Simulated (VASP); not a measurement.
## Electronic structure of Si in real space

```cif
data_structure
_symmetry_space_group_name_H-M 'P 1'
_symmetry_Int_Tables_number 1
_cell_length_a 6.6722
_cell_length_b 6.6722
_cell_length_c 6.6722
_cell_angle_alpha 90.000
_cell_angle_beta 90.000
_cell_angle_gamma 90.000
_cell_volume 297.03
loop_
_atom_site_label
_atom_site_type_symbol
_atom_site_fract_x
_atom_site_fract_y
_atom_site_fract_z
_atom_site_occupancy
Si1 Si 0.25000 0.00000 0.50000 1
Si2 Si 0.75000 0.50000 0.00000 1
Si3 Si 0.50000 0.00000 0.25000 1
Si4 Si 0.00000 0.50000 0.75000 1
Si5 Si 0.50000 0.25000 0.00000 1
Si6 Si 0.00000 0.75000 0.50000 1
Si7 Si 0.25000 0.50000 0.00000 1
Si8 Si 0.75000 0.00000 0.50000 1
Si9 Si 0.00000 0.25000 0.50000 1
Si10 Si 0.50000 0.75000 0.00000 1
Si11 Si 0.00000 0.50000 0.25000 1
Si12 Si 0.50000 0.00000 0.75000 1
```

Space group Im-3m; a structure from a database of computed crystals, not necessarily the ambient phase.

The calculation used VASP 6.6.1, Kohn-Sham DFT of a periodic cell, PBE, VASP PAW PBE potentials, recommended.

Core electrons are frozen (PAW), and the valence fields are smoothed inside the atomic spheres.

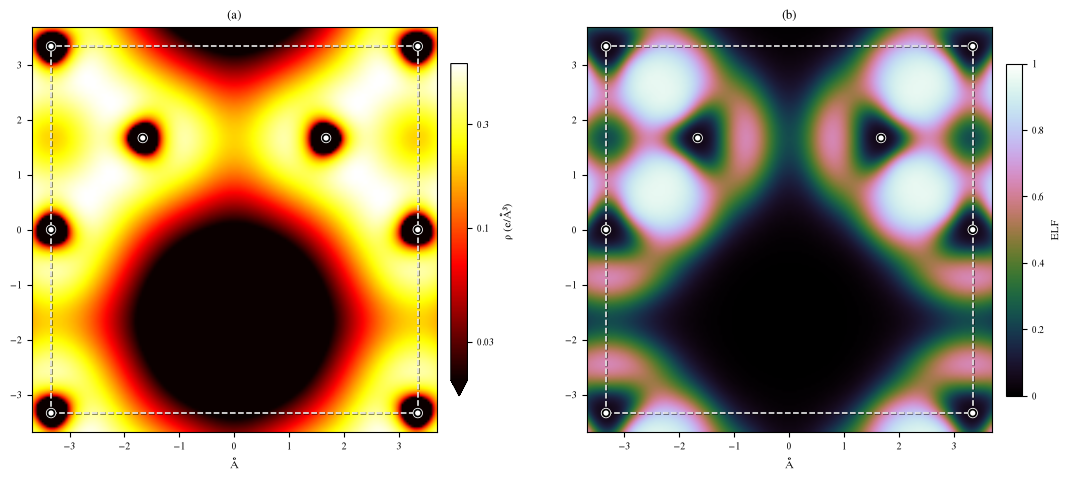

Figure 1. (a) valence charge density (pseudo); (b) ELF on the (100) plane of the conventional cell. Circles mark the nuclei in the plane (Si).

Q: Describe what can be read from this map.

A: Atoms in the plane: Si.
Si–Si (2.36 Å): the density is about 0.56 e/Å³ at the midpoint; the ELF peaks at about 0.95 between the atoms, as expected for a shared electron pair.
The density dies away to nearly zero in the voids.

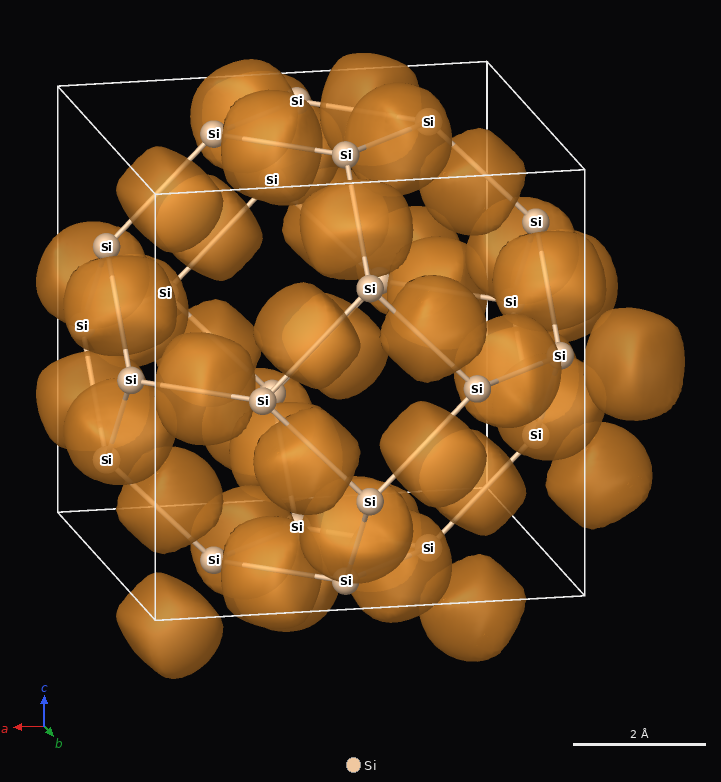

Figure 2. Isosurface of the electron localisation function at 0.7 (orange), seen at an oblique angle. Only the valence region is drawn (cores and ρ < 0.01 e/Å³ removed). Sticks mark near contacts.

Q: What do the ELF domains correspond to?

A: The surface consists of 24 regions between bonded Si–Si atoms (shared pairs), counted in one cell of 12 atoms. Regions shared between cells count once.

The PBE single point behind this (6 atoms in its input) took 27 s of wall time on one MPI rank of Intel Xeon 6975P-C (Granite Rapids). Command: `mpirun -np 1 vasp_std > vasp.out`. The host was shared, so the time is rough.
